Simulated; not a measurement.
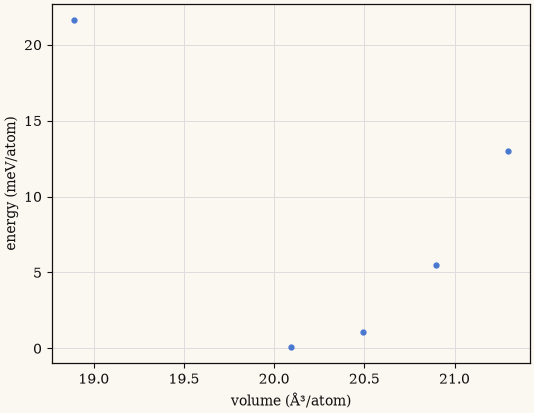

The figure shows the energy against volume for SnO, space group Pmn2_1 (No. 31).

Starting cell:
```
Sn O
1.0
     3.35500    0.00000    0.00000
     0.00000    5.67410    0.00000
     0.00000    0.00000    4.22197
Sn O
2 2
Direct
  0.50000 0.76809 0.01314
  0.00000 0.23191 0.51314
  0.50000 0.10875 0.23686
  0.00000 0.89125 0.73686
```

How it was computed, with an electronic-structure code: plane-wave DFT, no spin polarisation; energies at scaled volumes of the given cell, shape and fractions fixed, counted from the fit's minimum, third-order Birch-Murnaghan fit. Level: PBE.

```json
{"setting": "k mesh", "value": "8×5×6"}
{"setting": "occupations", "value": "Fermi–Dirac"}
{"setting": "smearing width", "value": "0.05 eV"}
{"setting": "potentials", "value": "built-in PAW"}
{"setting": "wave cutoff", "value": "420 eV"}
{"setting": "density cutoff", "value": "1680 eV"}
```

The points at volume 19.29 Å³/atom and 19.69 Å³/atom are left out of the plot. What values does the calculation give there?

| volume (Å³/atom) | energy (meV/atom) |
| --- | --- |
| 19.29 | 9.87 |
| 19.69 | 2.88 |

Keep in mind: the atomic fractions, and in a volume scan the shape, are frozen while scaling, which makes layered, chain and framework solids too stiff.

Timing: the PBE equation of state behind this (4 atoms in its input) took 26 s (wall time) on 2 threads of Arm Neoverse V2. The host was shared, so the time is rough. The program was a development build.
